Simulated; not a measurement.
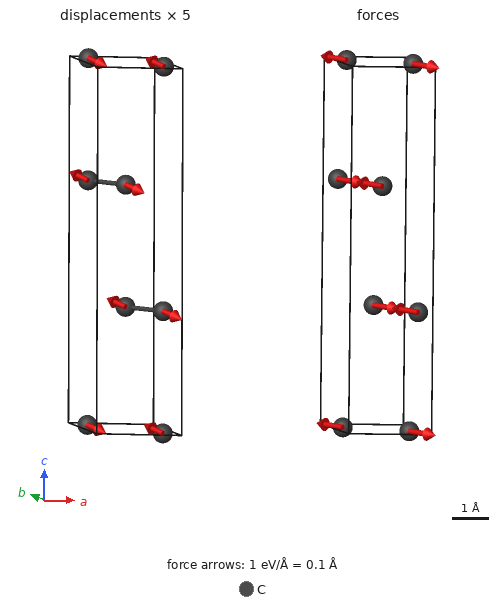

Left: a symmetric starting cell of C, with red arrows for the displacements applied to it (without the part that the change of the cell carries along). Right: the displaced structure with the computed forces. Besides, the cell is strained by +0.7 % along [1 −1 1], −2.3 % roughly along [3 −3 −1], −3.6 % along [1 1 0] (volume −5.2 %). A ball-and-stick model of the conventional cell (3 times the calculation's cell), seen slightly off an axis. Lengths and directions refer to the drawn axes.

Computed with DFT PBE, scalar-relativistic, plane waves, PAW. Set-up: plane-wave cutoff 420 eV; k-point mesh 16 × 16 × 10; occupations gaussian; smearing width 0.05 eV; no spin polarisation.

### Where do the forces point?

Atoms are displaced by 0.15 Å relative to the cell. No relaxation follows. The starting cell wasn't computed here and needn't be at equilibrium, so the pressure needn't be due to the change alone. The pressure is 60.2 GPa (not all of it need come from the change, since the unchanged cell can be under pressure at this level too). The principal stresses (compression positive) are 143.6 GPa along [1 1 0], 37.2 GPa roughly along [1 −1 0], −0.2 GPa along [1 −1 −2]. The largest forces, 9.9 eV/Å, act on 2 C atoms of the calculation's cell. The forces point straight back along the displacements (cosine −0.98). Near-neighbour distances before and after: C–C 1.418 → 1.257 to 1.676 Å. The space group stays C2/m (No. 12).

Time and hardware: the PBE single point behind this (2 atoms in its input) took 20 s of wall time on one thread (processor not recorded). Launch command: `dft run input.yaml --threads 1 --pin off --max-ram 1331MiB --backend cpu --events-out ev --progress --plain --runs-dir out`. The program was a development build.
